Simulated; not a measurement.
```cif
data_structure
_symmetry_space_group_name_H-M 'P 1'
_symmetry_Int_Tables_number 1
_cell_length_a 3.4940
_cell_length_b 3.4940
_cell_length_c 3.4940
_cell_angle_alpha 90.000
_cell_angle_beta 90.000
_cell_angle_gamma 90.000
_cell_volume 42.65
loop_
_atom_site_label
_atom_site_type_symbol
_atom_site_fract_x
_atom_site_fract_y
_atom_site_fract_z
_atom_site_occupancy
C1 C 0.00000 0.00000 0.00000 1
C2 C 0.50000 0.50000 0.00000 1
C3 C 0.50000 0.00000 0.50000 1
C4 C 0.00000 0.50000 0.50000 1
C5 C 0.25000 0.25000 0.25000 1
C6 C 0.75000 0.75000 0.25000 1
C7 C 0.75000 0.25000 0.75000 1
C8 C 0.25000 0.75000 0.75000 1
```

Space group Fd-3m; computed pressure about 16 GPa in this cell.

These are results of DFT, LDA, PAW with the program's default frozen-core files, scalar-relativistic, not measurements.

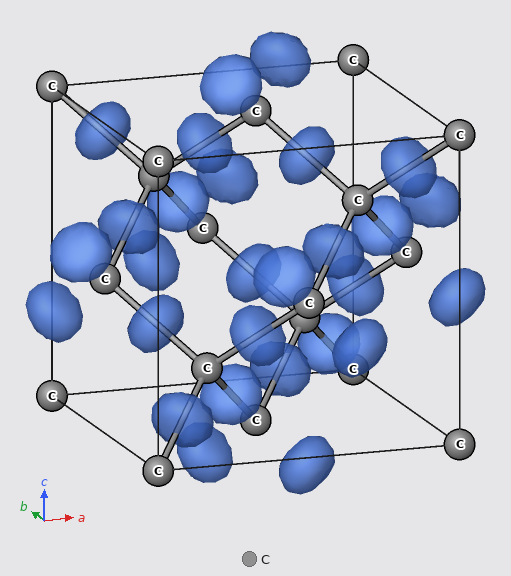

C. Isosurface of the ELF at 0.85 (blue), seen slightly off an axis. Core shells and regions of very low density are left out. Sticks mark near contacts.

Core electrons are frozen (PAW), and the valence fields are smoothed inside the atomic spheres.

Question: Where are the electrons localised?

Answer: The ELF exceeds this value in 16 regions between bonded C–C atoms (shared pairs), counted in one cell of 8 atoms. Regions shared between cells count once.

Values along some short contacts:
C–C (1.51 Å): the ELF peaks at about 0.95 between the atoms: a shared electron pair.

Question: Metal or insulator at this level of theory?

Answer: It is gapped, with a Kohn–Sham gap of 4.3 eV at the computed k-points (the band edges may lie off the mesh, which would make the gap smaller).

The run behind this (2 atoms in its input) took 2 s of wall time on one thread of Arm Neoverse V2, with a peak memory of 0.29 GiB. The command was `dft run input.yaml --threads 1 --pin off --max-ram 3072MiB --backend cpu --events-out ev --progress --plain --runs-dir out`. The host was shared, so the time is rough. The program was a development build.
